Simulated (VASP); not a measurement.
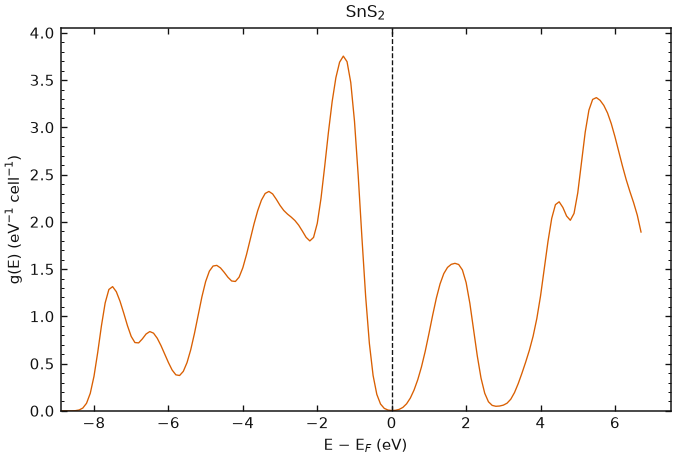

Density of states. Energies are counted from the Fermi level, put mid-gap where there is a gap. The DOS curve is built from the levels of the k mesh with Gaussians 0.55 eV wide, which also blur the band edges; ripples of that width can come from the mesh.

Structure: CdI2-type SnS$_{2}$, space group P-3m1, 3 atoms in the cell; a = 3.667 Å, c = 5.811 Å (hexagonal axes).

Method: PBE with D3(BJ) dispersion, VASP PAW PBE potentials, release 64 (Sn_d, S), no spin polarisation, no spin-orbit coupling, 9×9×5 k mesh, 520 eV cutoff, Gaussian smearing of 0.03 eV (VASP 6.6.1).

Metal or insulator, going by the density of states?

Answer. There is a gap; over the k points computed it is 1.29 eV (indirect; the smallest direct gap on the k mesh is 1.75 eV).

Where is the tallest peak of the filled states in the window?

Answer. Within the window shown, the tallest peak of the filled states lies 0.7 eV under the valence-band top, at about 3.8 states per eV and cell.

Spin-orbit coupling is left out, which matters for Sn. LDA, GGA and most meta-GGA functionals understate gaps. The cell was derived from a database entry in an earlier step, so it needn't be the measured one.

Cost: the PBE+D3(BJ) band structure behind this (3 atoms in its input) took 1.8 min of wall time on one MPI rank of AMD EPYC 9R45 (Zen 5). The command was `mpirun -np 1 vasp_std > vasp.out`. The host was shared with other jobs.
